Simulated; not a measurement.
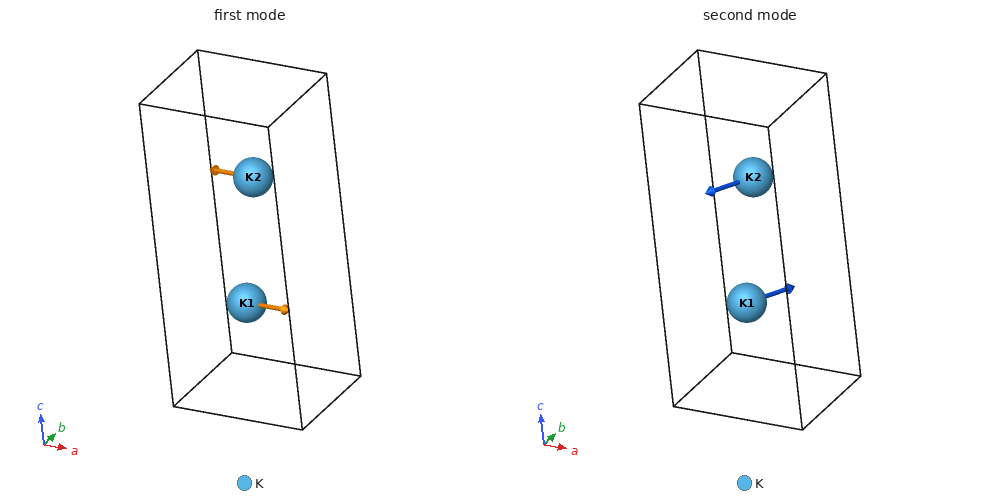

The system is K (P6_3/mmc, No. 194; 2 atoms in the cell); the picture shows the reference structure; its two panels give the patterns of the first and the second mode as arrows. The energy is mapped over two normal modes frozen in (zone-centre modes of the 2-atom cell of this scan). First axis: amplitude of mode 4 (32 cm⁻¹), largest displacement. Second axis: amplitude of mode 5 (32 cm⁻¹), largest displacement. Nothing is relaxed (the cell and all other modes fixed). The grid has 7 × 7 points; 28 points were computed and 21 follow by symmetry. Points are written as (first, second). Energies: meV per cell, counted from the lowest grid point. Theory: DFT PBEsol, scalar-relativistic, plane waves, PAW. Settings: cutoff 420 eV, k-mesh 12×12×6 in the order of the run's cell vectors, gaussian smearing 0.15 eV, no spin polarisation.

Its coordinates:

```
CELL_PARAMETERS angstrom
4.64980 0.00000 0.00000
-2.32490 4.02685 0.00000
0.00000 0.00000 7.60444
ATOMIC_POSITIONS crystal
K 0.33333 0.66667 0.25000
K 0.66667 0.33333 0.75000
```

Range: amplitude of mode 4 (32 cm⁻¹), largest displacement from −0.700 to 0.700 Å; amplitude of mode 5 (32 cm⁻¹), largest displacement from −0.700 to 0.700 Å.

### Predict the map.

The lowest grid point is at (0.000 Å, 0.000 Å). No other kind of well shows on this grid. The highest grid point, (−0.700 Å, −0.700 Å), lies 129 meV above the lowest.

```
second ↓, first →  −0.700  −0.467  −0.233  0.000  0.233  0.467  0.700
            0.700      30      57      80     88     80     57     30
            0.467      18      28      37     40     37     28     18
            0.233      26      18      12      9     12     18     26
            0.000      53      28       8      0      8     28     53
           −0.233      90      50      18      6     18     50     90
           −0.467     120      70      31     16     31     70    120
           −0.700     129      77      35     20     35     77    129
```

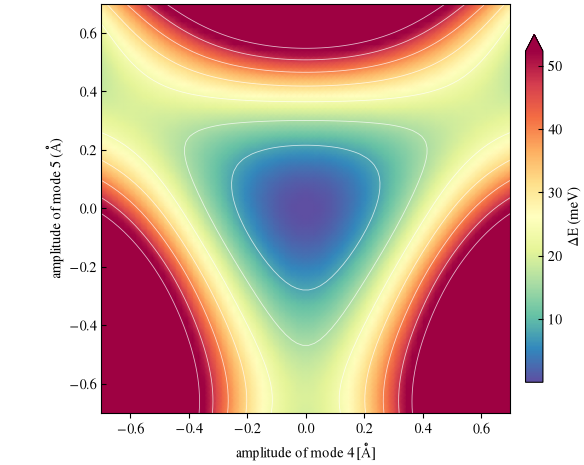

The picture shows a smooth colour map with a few white contour lines, one colour for all values above the top of the scale. Between grid points the surface is interpolated.

Each point was launched as `dft run input.yaml --threads 1 --pin off --max-ram 2048MiB --backend cpu --events-out ev --progress --plain --runs-dir out`. The whole map (28 points run) took 9.7 min on 1 thread of Arm Neoverse V2, with other jobs on the host.
